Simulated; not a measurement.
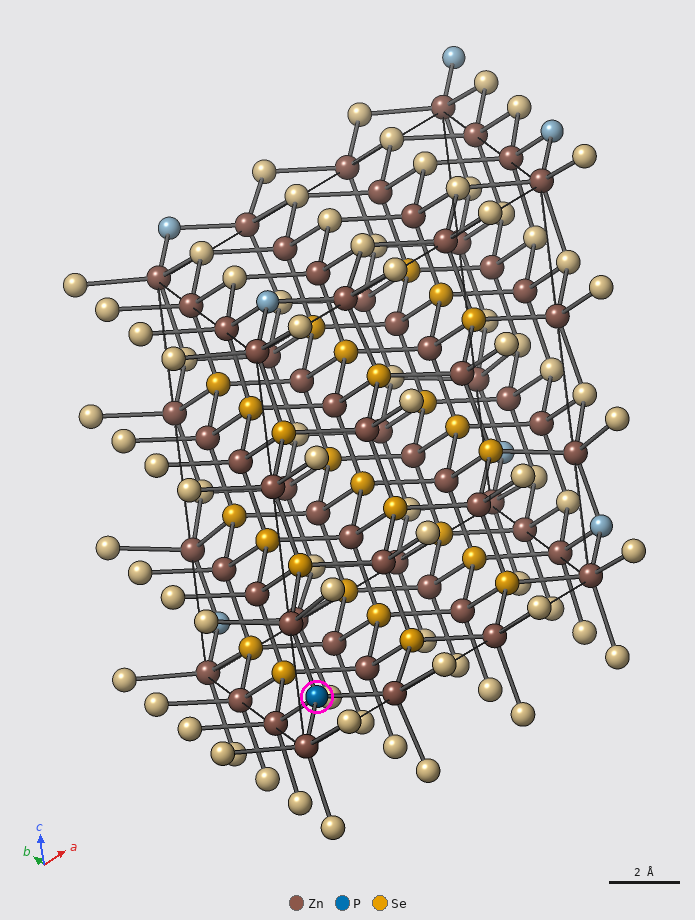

An orthographic ball-and-stick view of the structure, slightly off an axis. The edges of the simulation cell are marked. Neighbours across the faces are drawn wherever a bond reaches them, in fainter colours.

The composition is Zn27PSe26.

Give the coordination environment of Se.

Answer. Each Se has four Zn in a tetrahedral arrangement at about 2.4 to 2.5 Å.

What element is marked by the ring, and how is it coordinated?

Answer. It is the only phosphorus atom in the cell, bonded to four Zn in a tetrahedral arrangement at about 2.3 Å.

What kind of network do the bonds form?

Answer. The bonds build a three-dimensional framework.

What coordination do the elements have?

Answer. The bond counts per atom are Zn 4.

The structure was taken from a structure as deposited in the Crystallography Open Database, repeated into a supercell with a point defect put in. The atoms were relaxed in a fixed cell with DFT, PBE, plane-wave PAW, scalar-relativistic, frozen cores.

Run time: the run behind this (54 atoms in its input) took 1.8 min on 4 threads of AMD EPYC 9R45 (Zen 5), with a peak memory of 5.5 GiB. The command was `dft run input.yaml --threads 4 --pin off --max-ram 8192MiB --backend cpu --events-out ev --progress --plain --runs-dir out`. The host was shared, and the program was a development build.
